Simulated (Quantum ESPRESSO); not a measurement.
## A series of single points on GaSb

System: GaSb (F-43m, 2 atoms in the cell).
Method: Kohn-Sham DFT of a periodic cell, PBEsol, GBRV 1.5 PBEsol, no spin polarisation (Quantum ESPRESSO 7.5).

The 7 runs differ only in the geometry, by an even scaling of the cell at fixed fractional positions. The structure derives from an entry of the Crystallography Open Database.

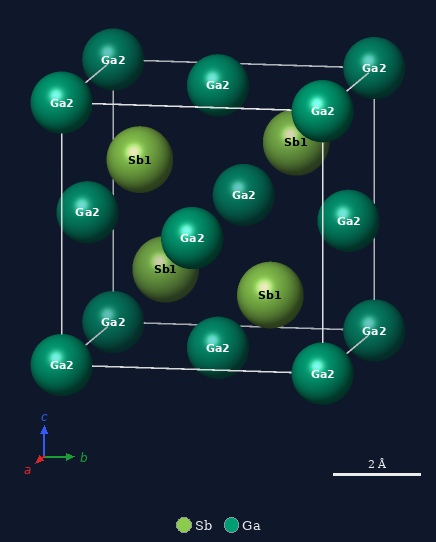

Figure 1. The structure of run 4 (spheres-only view of the cell 4 times as large as that of the calculation, set on its symmetry axes, seen slightly off an axis; atoms are numbered from 1 in the order of the input).

### Input of run 4
```
&CONTROL
  calculation = 'scf'
  prefix = 'pwscf'
  outdir = './tmp'
  pseudo_dir = './pseudo'
  tstress = .true.
  disk_io = 'nowf'
/
&SYSTEM
  ibrav = 0
  nat = 2
  ntyp = 2
  ecutwfc = 56
  ecutrho = 448
  nbnd = 25
  occupations = 'smearing'
  smearing = 'fd'
  degauss = 0.00367493
/
&ELECTRONS
  conv_thr = 4d-10
  electron_maxstep = 120
  mixing_beta = 0.5
/
ATOMIC_SPECIES
Sb   121.7600 sb_pbesol_v1.4.uspp.F.UPF
Ga    69.7230 ga_pbesol_v1.4.uspp.F.UPF
CELL_PARAMETERS angstrom
   0.0000000000    3.0590000000    3.0590000000
   3.0590000000    0.0000000000    3.0590000000
   3.0590000000    3.0590000000    0.0000000000
ATOMIC_POSITIONS crystal
Sb     0.7500000000    0.7500000000    0.7500000000
Ga     0.0000000000    0.0000000000    0.0000000000
K_POINTS automatic
8 8 8 0 0 0
```

Command:
```bash
OMP_NUM_THREADS=1 mpirun -n 2 pw.x -nk 2 -in pw.in > pw.out
```

Run 3 differs from it as follows:
```diff
-   0.0000000000    3.0590000000    3.0590000000
-   3.0590000000    0.0000000000    3.0590000000
-   3.0590000000    3.0590000000    0.0000000000
+   0.0000000000    3.0384691801    3.0384691801
+   3.0384691801    0.0000000000    3.0384691801
+   3.0384691801    3.0384691801    0.0000000000
```

### Results, with one run withheld

```csv
run,volume per atom (Å³),"free energy per atom, from the lowest run given (meV)",pressure (GPa),gap on the mesh (eV)
1,26.907,16.96,3.45,0.43
2,27.480,6.92,2.09,0.28
3,28.052,?,?,?
4,28.625,0.00,−0.14,0.00
5,29.197,2.13,−1.09,0.00
6,29.770,7.51,−1.95,0.00
7,30.342,15.80,−2.72,0.00
```

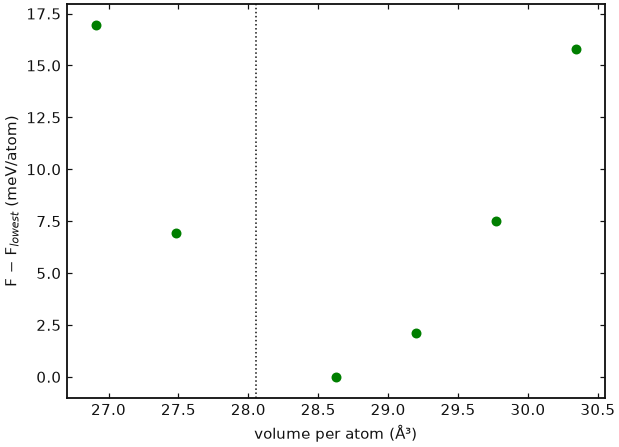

Figure 2. Free energy per atom of the runs given; the dotted line marks run 3.

Estimate the energy of run 3 from the others.

A cubic polynomial in V^(−2/3) (the Birch–Murnaghan form), fitted to the 6 runs given, misses them by at most 0.02 meV per atom. With x = V^(−2/3) − 0.10674 Å⁻², it reads F = 0.032629 − 515.18 x + 8.9106e+05 x² + 2.3104e+06 x³ (meV per atom). At run 3 it gives 1.44 meV per atom, and the run itself gives 1.45. The slope of the fit gives a pressure −dF/dV of 0.95 GPa there, and the run prints 0.89 GPa. The two needn't agree exactly: the fit is approximate, and the printed stress carries an error of its own. The fit has its minimum at 28.559 Å³ per atom, where V d²F/dV² gives 51 GPa: the bulk modulus at this level, since symmetry fixes the shape and the positions. The gap on the mesh lies between 0.00 eV (run 4) and 0.43 eV (run 1); run 3 has 0.13 eV. These are gaps of this functional on this mesh, which can miss the band edges; they aren't the measured gap.

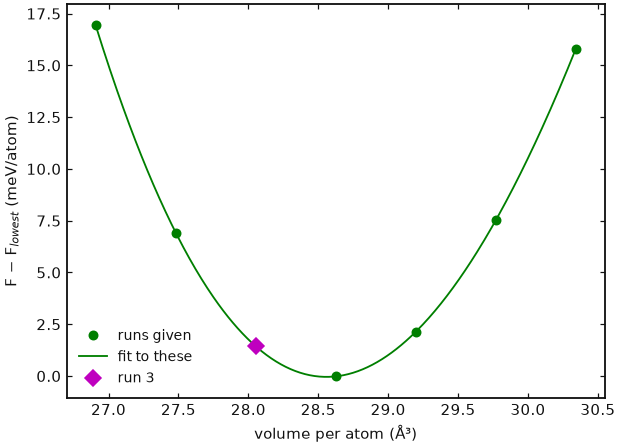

Figure 3. The fit and the withheld run.

### Some lines of the output (run 3)
```
[...]
     total energy              =    -599.47330235 Ry
     total energy              =    -599.62875172 Ry
     total energy              =    -599.60439525 Ry
     total energy              =    -599.61276095 Ry
     total energy              =    -599.61308444 Ry
     total energy              =    -599.61311274 Ry
     total energy              =    -599.61311568 Ry
     total energy              =    -599.61311573 Ry
     total energy              =    -599.61311574 Ry
     the Fermi energy is     8.4880 ev
!    total energy              =    -599.61311574 Ry
     The total energy is F=E-TS. E is the sum of the following terms:
     Computing stress (Cartesian axis) and pressure
          total   stress  (Ry/bohr**3)                   (kbar)     P=        8.86
```

Run times: 7 timed runs behind this (PBEsol single point; inputs of 2 atoms) took 26 to 32 s of wall time each (median 28 s), on 2 MPI ranks of Arm Neoverse V2. The hosts were shared with other jobs, which can slow a run.
